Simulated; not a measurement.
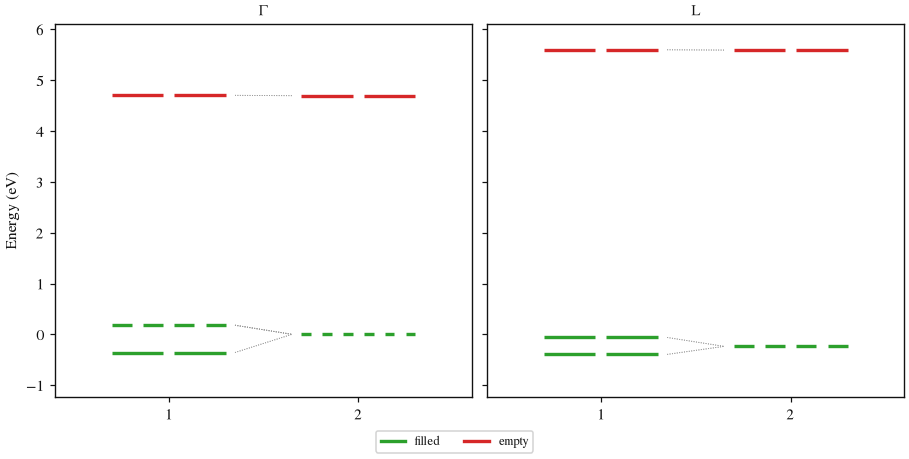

Levels at Γ and L, each bar one state with spin counted. Zero is the valence top without spin-orbit coupling, and the two sets are aligned on the mean of the six top valence states at Γ.

System: rocksalt LiBr, space group Fm-3m, 2 atoms in the primitive cell, volume scaled by a factor 1.06; cubic a = 5.609 Å. Run without spin-orbit coupling: PBE, built-in PAW, 8×8×8 k mesh, 420 eV cutoff, Fermi-Dirac smearing of 0.05 eV. Run with it: PBE with D3(BJ) dispersion, built-in PAW polarizable, 8×8×8 k mesh, 420 eV cutoff, Fermi-Dirac smearing of 0.1 eV. Neither carries moments.

Q: Which column includes spin-orbit coupling?

A: Column 1: it splits levels that are degenerate in column 2.

Q: How does spin-orbit coupling split the valence top at Γ?

A: The threefold valence top at Γ (six states with spin) splits into a fourfold level on top and a twofold one 0.54 eV below it, the split-off level.

Q: What happens to the direct gaps?

A: The vertical gap goes from 4.70 to 4.52 eV at Γ and from 5.83 to 5.66 eV at L. A third of the splitting is 0.18 eV, which accounts for the change at Γ: the fourfold level rises by about that much.

Q: And the smallest gap over all k points computed?

A: It narrows from 4.70 eV (valence top at Γ, conduction bottom at Γ) to 4.52 eV.

The two runs use different potential files, which adds a little to the differences. LDA, GGA and most meta-GGA functionals understate gaps.

Wall-clock times with 2 atoms in the input: PBE single point, 1.8 s on one thread of Intel Xeon at 2.3 GHz; PBE+D3(BJ) single point with spin-orbit coupling, 3.5 s on one thread of Arm Neoverse V1. Launch command of the longer: `dft run input.yaml --threads 1 --pin off --max-ram 2560MiB --backend cpu --events-out ev --progress --plain --runs-dir out`. The times give a sense of scale, and aren't a controlled comparison. The hosts were shared with other jobs. The program was a development build.
